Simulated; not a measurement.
**Ge: density, localisation and related maps**

Input file:

```
crystal:
  lattice:
    - [3.9969678642, 0.0, 0.0]
    - [-1.9984839321, 3.4614757085, 0.0]
    - [0.0, 0.0, 6.596365133]
  atoms:
    - { symbol: Ge, position: [0.6457378944, 0.3180124087, 0.0629118565] }
    - { symbol: Ge, position: [0.3542621056, 0.6819875913, 0.5629118565] }
    - { symbol: Ge, position: [0.687595439, 0.348654258, 0.4370881435] }
    - { symbol: Ge, position: [0.312404561, 0.651345742, 0.9370881435] }
basis:
  ecutwfc: 420
kpoints:
  mp_grid: { grid: [12, 12, 8] }
hamiltonian:
  xc: pbesol
scf:
  occupations: { method: gaussian, width: 0.15 }
output:
  forces: true
  stress: true
  eigenvalues: true
  write_density: true
  write_potential: true
  elf: true
  volumetric_format: npy
```

Launched as:

```sh
dft run input.yaml --threads 2 --pin off --max-ram 5120MiB --backend cpu --events-out ev --progress --plain --runs-dir out
```

Below, planes, directions and counts refer to the conventional cell (a = 4.00 Å, b = 6.60 Å, c = 4.00 Å, α = 90.00°, β = 120.00°, γ = 90.00°).

Space group P2₁; a cell that goes back to a database of computed crystals (as listed there, or changed since), not necessarily the ambient phase.

All numbers below come from an electronic-structure code, DFT PBEsol, scalar-relativistic, plane waves, PAW.

In a PAW calculation such maps are meaningful between the atoms, not at the nuclei.

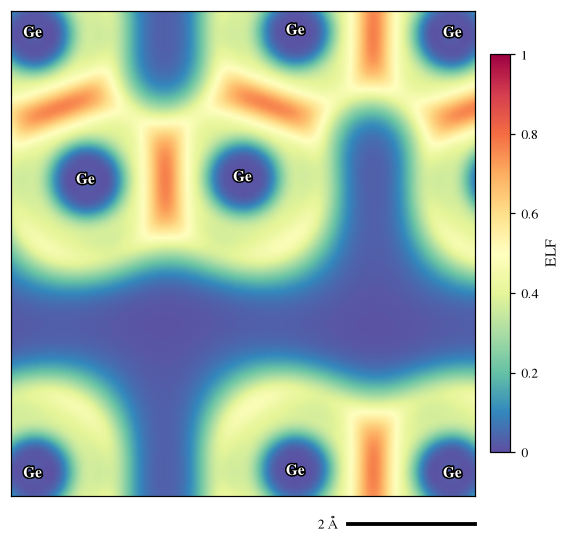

Figure 1. Electron localisation function on the (101) plane of the conventional cell.

What does the map show?

- The plane passes through Ge nuclei.
- Ge–Ge (2.45 Å): the ELF peaks at about 0.75 between the atoms (localised, covalent bonding).

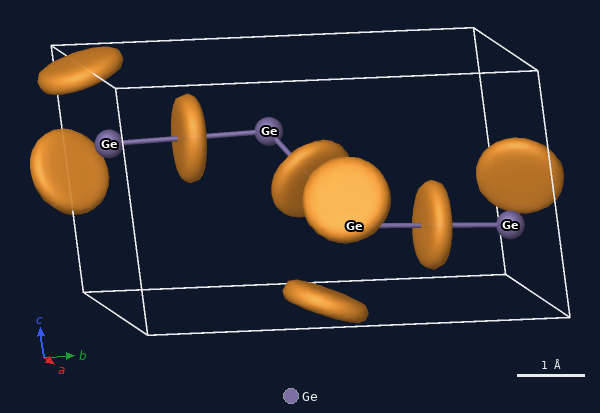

Figure 2. Isosurface of the ELF at 0.65 (orange), seen slightly off an axis. Core shells and regions of very low density are left out. Sticks mark near contacts.

Identify the bonds, lone pairs and shells in this picture.

The ELF exceeds this value in eight regions between bonded Ge–Ge atoms (shared pairs), counted in one cell of 4 atoms. Any copies at cell faces, edges or corners count once.

The PBEsol single point behind this (4 atoms in its input) took 54 s of wall time on 2 threads of AMD EPYC 7R43 (Zen 3), with a peak memory of 1 GiB. The host was shared, and the program was a development build.
